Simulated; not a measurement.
System: rocksalt MgS, space group Fm-3m, 2 atoms in the primitive cell. The cell is scaled uniformly. Method: PBE, built-in PAW set, no spin polarisation, no spin-orbit coupling, 8×8×8 k mesh, 420 eV cutoff.

At 17.61 Å³/atom the lowest conduction levels at the points plotted lie 3.72 eV (Γ) and 2.79 eV (X) above the valence top at Γ.

**How does each level move from 16.55 Å³/atom to 18.67 Å³/atom?**

Γ falls by 0.95 eV and X falls by 0.26 eV. Straight lines against ln V have slopes of −7.9 eV at Γ and −2.1 eV at X.

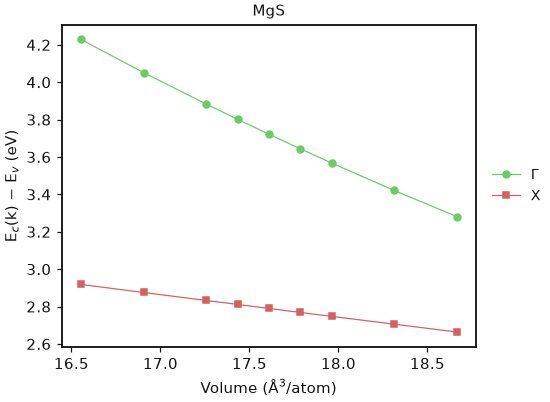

Lowest conduction level at Γ, counted from the valence-band top at Γ, and the lowest one over the whole k mesh, at X.

| volume | Γ (eV) | X (eV) | pressure (GPa) |
| --- | --- | --- | --- |
| 16.55 Å³/atom | 4.23 | 2.92 | 6.7 |
| 16.91 Å³/atom | 4.05 | 2.88 | 4.6 |
| 17.26 Å³/atom | 3.88 | 2.83 | 2.8 |
| 17.43 Å³/atom | 3.80 | 2.81 | 2.0 |
| 17.61 Å³/atom | 3.72 | 2.79 | 1.2 |
| 17.79 Å³/atom | 3.64 | 2.77 | 0.4 |
| 17.96 Å³/atom | 3.57 | 2.75 | −0.3 |
| 18.31 Å³/atom | 3.42 | 2.71 | −1.7 |
| 18.67 Å³/atom | 3.28 | 2.66 | −2.9 |

LDA, GGA and most meta-GGA functionals understate gaps.

Cost: 9 timed runs behind this (inputs of 2 atoms) took 1.4 to 9.5 s of wall time each (median 1.6 s), on one thread of Arm Neoverse V2. Launch command: `dft run input.yaml --threads 1 --pin off --max-ram 3072MiB --backend cpu --events-out ev --progress --plain --runs-dir out`. The hosts were shared, and the program was a development build.
